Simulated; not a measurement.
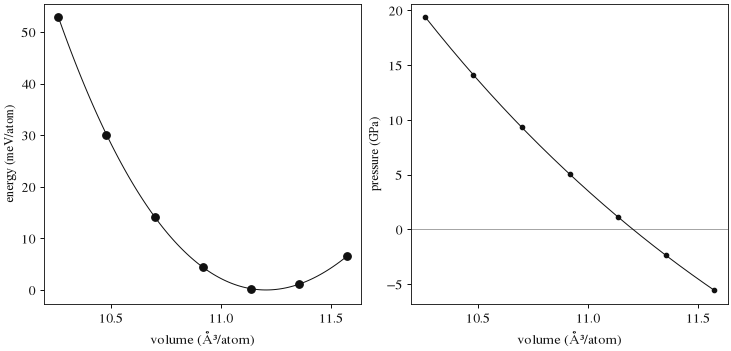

Computed with an electronic-structure code: plane-wave DFT, no spin polarisation; energies at scaled volumes of the given cell, shape and fractions fixed, counted from the fit's minimum, third-order Birch-Murnaghan fit. Level: PBE.

k mesh 10×10×5; occupations Fermi–Dirac; smearing width 0.05 eV; potentials built-in PAW; wave cutoff 420 eV; density cutoff 1680 eV.

Cell as given: a = 3.145 Å, b = 3.145 Å, c = 5.097 Å, α = 90.00°, β = 90.00°, γ = 120.00°; 4 atoms.

Caption: Energy and pressure against volume for AlGaN₂, space group P3m1 (No. 156).

A third-order Birch–Murnaghan fit gives V0 = 11.21 Å³/atom, B0 = 184 GPa and B′ = 4.1. The energy is 52.84 meV/atom at volume 10.26 Å³/atom and 6.52 meV/atom at 11.57 Å³/atom; the lowest computed point is at volume 11.14 Å³/atom (0.27 meV/atom), in a single well. The pressure falls from 19.37 GPa at volume 10.26 Å³/atom to −5.53 GPa at 11.57 Å³/atom, and changes sign near 11.21 Å³/atom.

Limits of the calculation: the atomic fractions, and in a volume scan the shape, are frozen while scaling, which makes layered, chain and framework solids too stiff.

The PBE equation of state behind this (4 atoms in its input) took 25 s on 2 threads of Intel Xeon at 2.7 GHz. The host was shared, and the program was a development build.
